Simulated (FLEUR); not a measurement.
## MoSi$_{2}$: 7 runs along one coordinate

System: MoSi$_{2}$ (I4/mmm, 3 atoms in the cell).
Method: Kohn-Sham DFT of a periodic cell, PBEsol, all-electron, no spin polarisation (FLEUR MaX-R8.1 (later development tree)).

The 7 runs differ only in the geometry, by an even scaling of the cell at fixed fractional positions. The structure derives from an entry of the Crystallography Open Database.

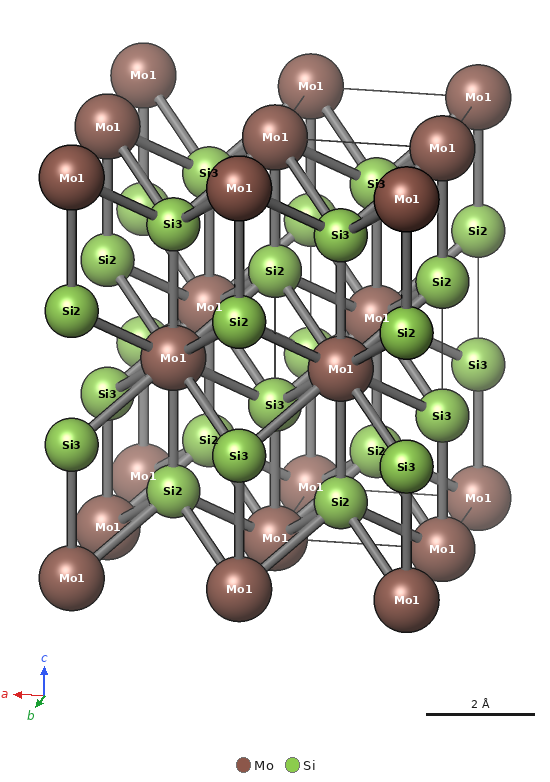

Figure 1. The structure of run 4 (ball-and-stick view of the cell 2 times as large as that of the calculation, set on its symmetry axes, repeated 2 × 2 × 1, seen at an oblique angle; atoms are numbered from 1 in the order of the input). An atom can appear more than once, as a periodic image.

## Input of run 4
```
<?xml version="1.0" encoding="UTF-8" standalone="no"?>
<fleurInput fleurInputVersion="0.39">
   <comment>
      Si2Mo                                                                                               
   </comment>
   <calculationSetup>
      <cutoffs Kmax="4.41" Gmax="13.7" GmaxXC="13.7" numbands="0"/>
      <scfLoop itmax="60" minDistance="0.00001" maxIterBroyd="15" imix="Anderson" alpha="0.05" precondParam="0.0" spinf="2.0" sdNocoIR="T"/>
      <coreElectrons ctail="T" frcor="F" kcrel="0" coretail_lmax="0"/>
      <xcFunctional name="PBEs" relativisticCorrections="F"/>
      <magnetism jspins="1"/>
      <soc l_soc="F" theta="0.0" phi="0.0" spav="F"/>
      <expertModes spex="0" secvar="F"/>
      <geometryOptimization l_f="T" forcealpha="1.0" forcemix="BFGS" epsdisp="0.0005" epsforce="0.0002"/>
      <ldaU l_linMix="F" mixParam="0.05" spinf="1.0"/>
   </calculationSetup>
   <cell>
      <bzIntegration valenceElectrons="38.0" mode="hist" fermiSmearingEnergy="0.00183747">
         <kPointListSelection listName="default-1"/>
         <!-- k-points included here -->
         <xi:include xmlns:xi="http://www.w3.org/2001/XInclude" href="kpts.xml"> </xi:include>
      </bzIntegration>
      <!-- symmetry operations included here -->
      <xi:include xmlns:xi="http://www.w3.org/2001/XInclude" href="sym.xml"> </xi:include>
      <bulkLattice scale="1.0">
         <bravaisMatrix>
            <row-1>   -3.0235617993599999     3.0235617993599999     7.4275685327402989</row-1>
            <row-2>    3.0235617993599999    -3.0235617993599999     7.4275685327402989</row-2>
            <row-3>    3.0235617993599999     3.0235617993599999    -7.4275685327402989</row-3>
         </bravaisMatrix>
      </bulkLattice>
   </cell>
   <atomSpecies>
      <species name="Molybdenum (Mo)" element="Mo" atomicNumber="42">
         <mtSphere radius="2.22" gridPoints="757" logIncrement="0.017"/>
         <atomicCutoffs lmax="9" lnonsphr="9"/>
         <electronConfig flipSpins="F">
            <coreConfig>(1s1/2) (2s1/2) (2p1/2) (2p3/2) (3s1/2) (3p1/2) (3p3/2) (3d3/2) (3d5/2)</coreConfig>
            <valenceConfig>(4s1/2) (4p1/2) (4p3/2) (5s1/2) (4d3/2) (4d5/2)</valenceConfig>
            <stateOccupation state="(5s1/2)" spinUp="0.500000" spinDown="0.500000"/>
            <stateOccupation state="(4d3/2)" spinUp="1.000000" spinDown="1.000000"/>
            <stateOccupation state="(4d5/2)" spinUp="1.500000" spinDown="1.500000"/>
         </electronConfig>
         <energyParameters s="5" p="5" d="4" f="4"/>
         <lo type="SCLO" l="0" n="4" eDeriv="0"/>
         <lo type="SCLO" l="1" n="4" eDeriv="0"/>
         <lo type="SCLO" l="1" n="4" eDeriv="1"/>
         <lo type="SCLO" l="2" n="4" eDeriv="2"/>
         <lo type="SCLO" l="3" n="4" eDeriv="2"/>
      </species>
      <species name="Silicon (Si)" element="Si" atomicNumber="14">
         <mtSphere radius="2.22" gridPoints="757" logIncrement="0.015"/>
         <atomicCutoffs lmax="9" lnonsphr="9"/>
         <electronConfig flipSpins="F">
            <coreConfig>(1s1/2)</coreConfig>
            <valenceConfig>(2s1/2) (2p1/2) (2p3/2) (3s1/2) (3p1/2) (3p3/2)</valenceConfig>
            <stateOccupation state="(3p1/2)" spinUp="0.333333" spinDown="0.333333"/>
            <stateOccupation state="(3p3/2)" spinUp="0.666667" spinDown="0.666667"/>
         </electronConfig>
         <energyParameters s="3" p="3" d="3" f="4"/>
         <lo type="SCLO" l="0" n="2" eDeriv="0"/>
         <lo type="SCLO" l="1" n="2" eDeriv="0"/>
         <lo type="SCLO" l="2" n="3" eDeriv="2"/>
         <lo type="SCLO" l="3" n="4" eDeriv="2"/>
      </species>
   </atomSpecies>
   <atomGroups>
      <atomGroup species="Molybdenum (Mo)">
         <relPos label="                   1">.0000000000 .0000000000 .0000000000</relPos>
         <force calculate="T" relaxXYZ="TTT"/>
      </atomGroup>
      <atomGroup species="Silicon (Si)">
         <relPos label="                   2">-.3330000000 -.3330000000 .0000000000</relPos>
         <relPos label="                   3">.3330000000 .3330000000 .0000000000</relPos>
         <force calculate="T" relaxXYZ="TTT"/>
      </atomGroup>
   </atomGroups>
   <output dos="F" band="F" slice="F">
      <checks vchk="F" cdinf="F"/>
      <bandDOS minEnergy="-.5*Htr" maxEnergy="0.5*Htr" sigma="0.015" storeEVData="T"/>
      <vacuumDOS vacdos="F" integ="F" star="F" nstars="0" locx1="0.0" locy1="0.0" locx2="0.0" locy2="0.0" nstm="0" tworkf="0.0"/>
      <unfoldingBand unfoldBand="F" supercellX="1" supercellY="1" supercellZ="1"/>
      <plotting iplot="0" polar="F">
         <plot TwoD="T" vec1="  1.0  0.0  0.0" vec2="  0.0  1.0  0.0" vec3="  0.0  0.0  1.0" zero="  0.0  0.0  0.0" file="plot"/>
      </plotting>
      <chargeDensitySlicing numkpt="0" minEigenval="0.0" maxEigenval="0.0" nnne="0" pallst="F"/>
      <specialOutput eonly="F"/>
      <moessbauerParams electricFieldGradient="T" isomerShift="T" coreHyperfine="T" valenceHyperfine="T"/>
      <magneticCircularDichroism mcd="F" energyLo="-10.0" energyUp="0.0"/>
   </output>
  <!-- We include the file relax.xml here to enable relaxations (see documentation) -->
  <xi:include xmlns:xi="http://www.w3.org/2001/XInclude" href="relax.xml"> <xi:fallback/> </xi:include>
</fleurInput>
```

Command:
```bash
inpgen -f crystal.txt -profile fastHighL; mpirun -n 4 fleur_MPI -pe_per_kpt 1
```

Lattice vectors (Å) and fractional positions of run 4:
```
  -1.600000    1.600000    3.930500
   1.600000   -1.600000    3.930500
   1.600000    1.600000   -3.930500
Mo  0.000000  0.000000  0.000000
Si  0.667000  0.667000  0.000000
Si  0.333000  0.333000  0.000000
```

Run 5 has the same physical settings and fractional positions; its lattice vectors (Å) are:
```
  -1.610596    1.610596    3.956531
   1.610596   -1.610596    3.956531
   1.610596    1.610596   -3.956531
```

## Results, with one run withheld

```csv
run,volume per atom (Å³),"free energy per atom, from the lowest run given (meV)"
1,12.611,23.13
2,12.879,7.17
3,13.148,0.00
4,13.416,0.73
5,13.684,?
6,13.953,22.65
7,14.221,42.46
```

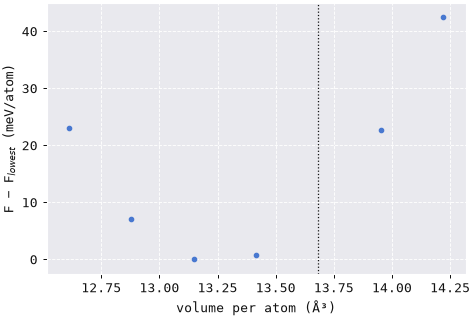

Figure 2. Free energy per atom of the runs given; the dotted line marks run 5.

Fit the runs given and predict run 5.

A cubic polynomial in V^(−2/3) (the Birch–Murnaghan form), fitted to the 6 runs given, misses them by at most 0.01 meV per atom. With x = V^(−2/3) − 0.17768 Å⁻², it reads F = −0.12274 − 1122.6 x + 6.4738e+05 x² + 7.0784e+05 x³ (meV per atom). At run 5 it gives 8.50 meV per atom, and the run itself gives 8.52. The fit has its minimum at 13.255 Å³ per atom, where V d²F/dV² gives 222 GPa. Cell shape and fractional positions are held, so this is the stiffness under even scaling; the relaxed bulk modulus wasn't computed.

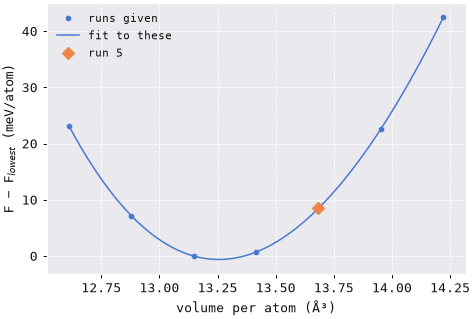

Figure 3. The fit and the withheld run.

## Output (run 5)
```
Welcome to FLEUR        (www.flapw.de)
      MaX-Release 8.1          (www.max-centre.eu)

 ========== k-point set info ==========
 Selected k-point list: default-1
 k-point list type: mesh
 12 x 12 x 12
 Number of k points: 163

 ------------Calculation Setup---------------------------
 Number of MPI-tasks      :            4
 Number of PE/node        :            4
 Number of OMP-threads    :            1
 Using exactly            1  PE per kpt
 k-points in parallel     :            4
 pe's per k-point         :            1
 No of k-point loops      :           40
 Info/Warning             : your k-point parallelism is not fully load-balanced
 Using exactly            1  PE per kpt
 Using exactly            1  PE per kpt
 Using exactly            1  PE per kpt
 Eigenvalue solver        :       lapack
 Number of basis functions:          523
 Approximate size of matrices (H+S) per k-point:         0.004 GB
 --------------------------------------------------------

 Iteration:     1   Distance:      13.15590926 me/bohr^3

 Iteration:     2   Distance:      11.18792330 me/bohr^3

 Iteration:     3   Distance:       5.51022939 me/bohr^3

 Iteration:     4   Distance:       5.29689690 me/bohr^3

 Iteration:     5   Distance:       1.87284145 me/bohr^3

 Iteration:     6   Distance:       0.39063574 me/bohr^3

 Iteration:     7   Distance:       0.68893191 me/bohr^3

 Iteration:     8   Distance:       0.06745569 me/bohr^3

 Iteration:     9   Distance:       0.07215412 me/bohr^3

 Iteration:    10   Distance:       0.00972067 me/bohr^3

 Iteration:    11   Distance:       0.00744503 me/bohr^3

 Iteration:    12   Distance:       0.00102753 me/bohr^3

 Iteration:    13   Distance:       0.00024973 me/bohr^3

 Iteration:    14   Distance:       0.00024539 me/bohr^3

 Iteration:    15   Distance:       0.00002959 me/bohr^3

 Iteration:    16   Distance:       0.00002419 me/bohr^3

 Iteration:    17   Distance:       0.00001043 me/bohr^3

 Iteration:    18   Distance:       0.00000184 me/bohr^3

 ********************************************************************
 Run finished successfully
 Stop message:
   all done
 ********************************************************************
```

Wall times with 3 atoms in the input: PBEsol equation of state (6 runs), 72 to 83 s each; PBEsol single point, 2.7 min. They ran on 4 MPI ranks of Intel Xeon Platinum 8259CL (Skylake/Cascade Lake). The times give a sense of scale, and aren't a controlled comparison. The hosts were shared, so the times are rough.
